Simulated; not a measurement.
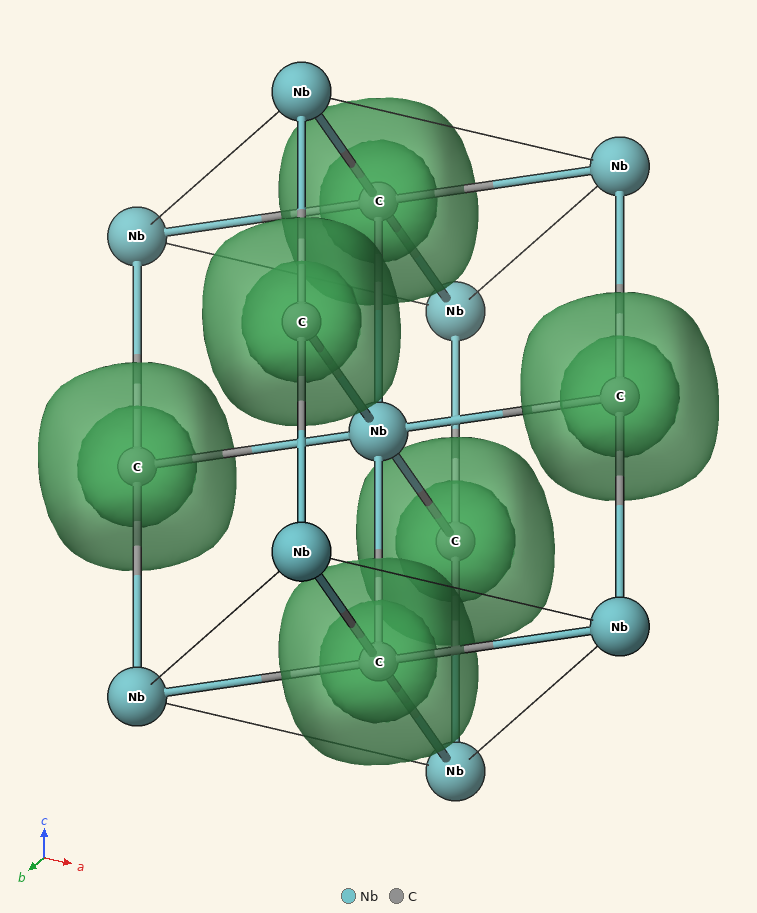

Figure. NbC. Isosurface of the electron localisation function at 0.7 (green), seen at an oblique angle. Only the valence region is drawn (cores and ρ < 0.01 e/Å³ removed). Sticks mark near contacts.

Space group I4/mmm; changed on purpose from its base cell (zz strain of +2 %, PAW files); computed pressure about 13 GPa in this cell; computed without spin polarisation.

These are results of DFT, PBE, PAW with the program's default frozen-core files, scalar-relativistic, not measurements.

The calculation's input:

```
crystal:
  lattice:
    - [0.0, 2.2, 2.244]
    - [2.2, 0.0, 2.244]
    - [2.2, 2.2, 0.0]
  atoms:
    - { symbol: Nb, position: [0.0, 0.0, 0.0] }
    - { symbol: C, position: [0.5, 0.5, 0.5] }
kpoints:
  mp_grid: { grid: [14, 14, 14] }
scf:
  occupations: { method: fermi_dirac, width: 0.08 }
hamiltonian:
  xc: pbe
  pseudopotentials: { kind: paw }
output:
  forces: true
  stress: true
  eigenvalues: true
  efg: { contact_densities: true }
  write_density: true
  write_potential: true
  elf: true
  volumetric_format: npy
```

Run with:

```sh
dft run input.yaml --threads 1 --pin off --max-ram 3072MiB --backend cpu --events-out ev --progress --plain --runs-dir out
```

Below, planes, directions and counts refer to the conventional cell (a = 3.11 Å, b = 3.11 Å, c = 4.49 Å, α = 90.00°, β = 90.00°, γ = 90.00°).

### What do the ELF domains correspond to?

The surface consists of two regions wrapped around C (the valence shell of each), counted in one cell of 4 atoms. Any copies at cell faces, edges or corners count once. Profiles from the grid: Nb–C (2.20 Å): the ELF peaks at about 0.75 in the valence shell of C, 0.7 Å from its nucleus, and is about 0.25 at the midpoint. Nb–C (2.24 Å): the ELF peaks at about 0.75 in the valence shell of C, 0.7 Å from its nucleus, and is about 0.25 at the midpoint.

### Does the calculation give a band gap?

It has no gap at the Fermi level at this level of theory.

The run behind this (2 atoms in its input) took 6.8 s on one thread of Intel Xeon Platinum 8375C (Ice Lake), with a peak memory of 0.44 GiB. The host was shared with other jobs. The program was a development build.
